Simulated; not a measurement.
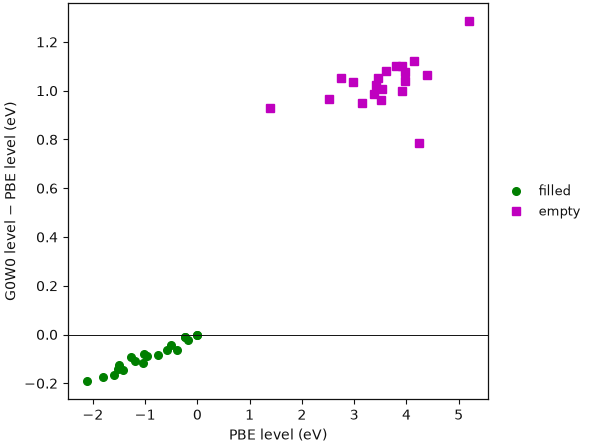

Change of each level from PBE to G0W0 against its PBE energy, both sets counted from their own valence top.

System: ZnCdS₂, space group P3m1 (No. 156), 4 atoms in the cell, relaxed with r2SCAN; a = 3.965 Å, c = 6.577 Å (hexagonal axes). Starting point: PBE, built-in PAW set, no spin polarisation, no spin-orbit coupling, 6×6×2 k mesh, 420 eV cutoff, fixed occupations. Many-body step: G0W0 with empty bands 267, screening cutoff 120 eV and frequency treatment contour deformation.

By how much does the gap open?

Over the k points that were corrected, the smallest gap goes from 1.39 eV in PBE (direct at Γ) to 2.32 eV in G0W0 (direct at Γ), a change of +0.93 eV (+67 %).

What are the quasiparticle weights at the band edges?

The quasiparticle weight (renormalisation factor) lies between 0.74 and 0.80 for the top filled and first empty levels.

Is the valence band stretched or squeezed?

Down to 2.1 eV under the top, the filled levels drop by about 0.09 eV more for each eV of depth, so the valence band is stretched by about 9 %.

| k point | PBE direct gap (eV) | G0W0 direct gap (eV) |
| --- | --- | --- |
| Γ | 1.39 | 2.32 |
| A | 2.99 | 4.05 |
| M | 4.28 | 5.37 |

The k mesh is coarse (spacing up to 0.48 Å⁻¹), so the values aren't converged. The filled d shell of Cd and Zn makes such GW gaps lie low. The cell comes from a database of computed structures, and whether it is the stable form of this composition wasn't checked. Bands, cutoffs and mesh are finite, so these values aren't at the basis limit.

Timing: the run behind this (4 atoms in its input) took 3.8 min (wall time) on 2 threads of Arm Neoverse V2, with a peak memory of 0.83 GiB. Launch command: `dft run input.yaml --threads 2 --pin off --max-ram 2211MiB --backend cpu --events-out ev --progress --plain --runs-dir out`. The host was shared, so the time is rough. The program was a development build.
